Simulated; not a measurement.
## A point defect in Ga2O3: an electron-density study

Supercell: a = 6.07 Å, b = 7.50 Å, c = 9.49 Å, α = 91.10°, β = 99.20°, γ = 101.68°.

Computed with DFT PBE, scalar-relativistic, plane waves, PAW.

Core electrons are frozen (PAW), so the maps are meaningful between the atoms, not at the nuclei.

### 1. The defect

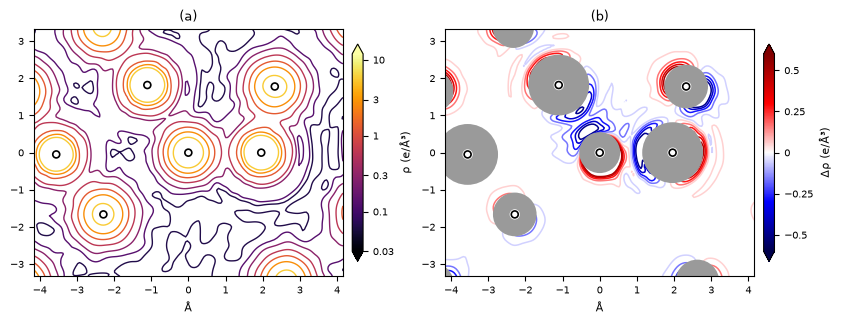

A point defect in Ga2O3, in a 40-site supercell (relaxed): (a) valence pseudo-density and (b) its difference from the perfect crystal, on a plane through the defect site (centre) and two of its neighbours; periodic copies of the defect may show near the edges. Circles mark nuclei; grey discs cover the cores in (b).

Host space group C2/m; k mesh 2×2×1, Gaussian smearing of 0.05 eV; spin-polarised. Periodic copies of the defect are only 6.1 Å apart, so its states may overlap. The defect started at one place with small seeded moments; other sites and spin states weren't tried.

> Which defect is it: an oxygen vacancy, F on an oxygen site or interstitial H?

F on an oxygen site: the site holds an atom whose density differs from that of its host twins. Counted by group (filled d shells left out), the cell holds 1 valence electron more than the perfect one, and no moment. The electron count is odd, yet no moment remains: both spins share partly filled bands (by smearing, or filled at some k-points only), which isn't shown to be the ground state.

### 2. States near the Fermi level

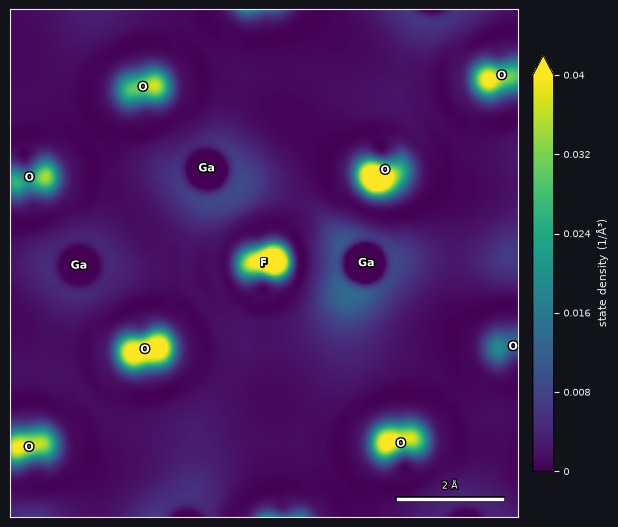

F on an oxygen site in Ga2O3 (40-site supercell, relaxed). Density of the Kohn–Sham states between −0.25 and +0.25 eV from the Fermi level, scaled to one electron: a map on a plane through the defect site (centre) and two of its neighbours; periodic copies of the defect may show near the edges.

> Describe this state.

The state is spread over much of the cell: about 10 % lies on the four atoms within 2.2 Å of the site, out of 40.
- Shares are sums over atomic cells sized by the Bader volumes.
- Projected on a minimal set of atomic orbitals, a measure other than the cells, its character is Ga 4s (35 %), O 2p (25 %) and O 2s (25 %).
- The window holds 1.0 one-electron states a cell.
- The perfect supercell's gap on this k mesh is 2.4 eV (semilocal functionals narrow gaps, and a coarse mesh can miss the band edges).
- The defect cell has no gap at its Fermi level, and these states belong to a host band.

### 3. Changing the charge

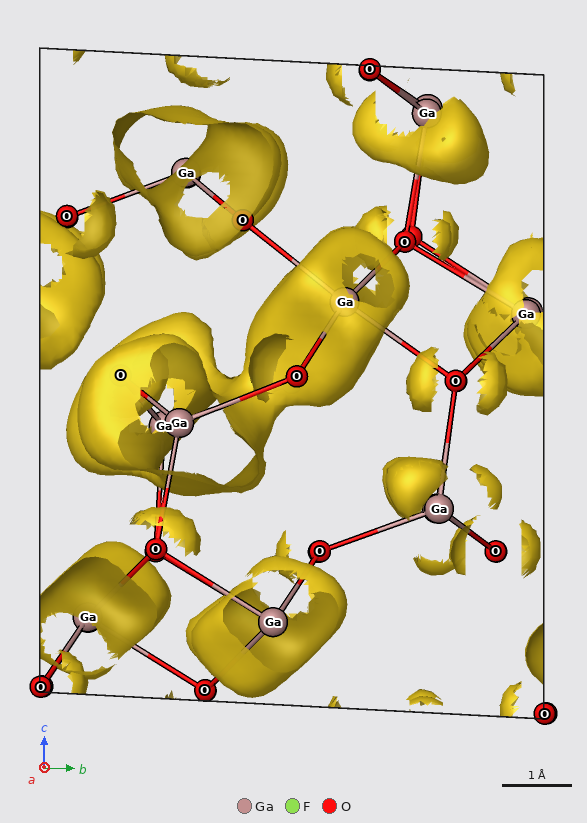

F on an oxygen site in Ga2O3 (40-site supercell, charge +1 at the neutral defect's positions). Change of density from the neutral defect, for each electron removed, positive where density is lost: yellow surfaces at +0.004 and cyan ones at −0.004 1/Å³, in the supercell (defect at the centre) seen along the a axis (the regions close to the nuclei are left out). Cores are masked to 0.8 Å (Ga), 0.6 Å (F) and 0.6 Å (O).

Host space group C2/m; k mesh 2×2×1, Gaussian smearing of 0.05 eV; spin-polarised; the charge is compensated by a uniform background, with no correction for the cell's size. Periodic copies of the defect are only 6.1 Å apart, so its states may overlap. The defect started at one place with small seeded moments; other sites and spin states weren't tried.

> Where does the charge come from or go?

The map is the change of the whole density, so it holds the host's screening as well as the carrier: about 10 % of it stands above the even share that like atoms far from the site hold, and about 15 % lies on the four atoms within 2.2 Å of the site, out of 40.
- Shares are sums over atomic cells sized by the Bader volumes.
- Neither charge state keeps a moment in this calculation; in the one with an odd electron count both spins share partly filled bands, which isn't shown to be the ground state.
- The neutral cell has no gap at its Fermi level: its highest electrons sit in a partly filled band, so moments needn't be whole; PBE's narrow gaps, its spreading of carriers and the small cell can add to this.

Run times: 3.4 min (neutral defect), 8.8 s (perfect supercell), 48 s (state densities) and 3.6 min (charged defect), on 4 threads of Intel(R) Xeon(R) Platinum 8259CL CPU @ 2.50GHz (Skylake/Cascade Lake), with other jobs on the host.
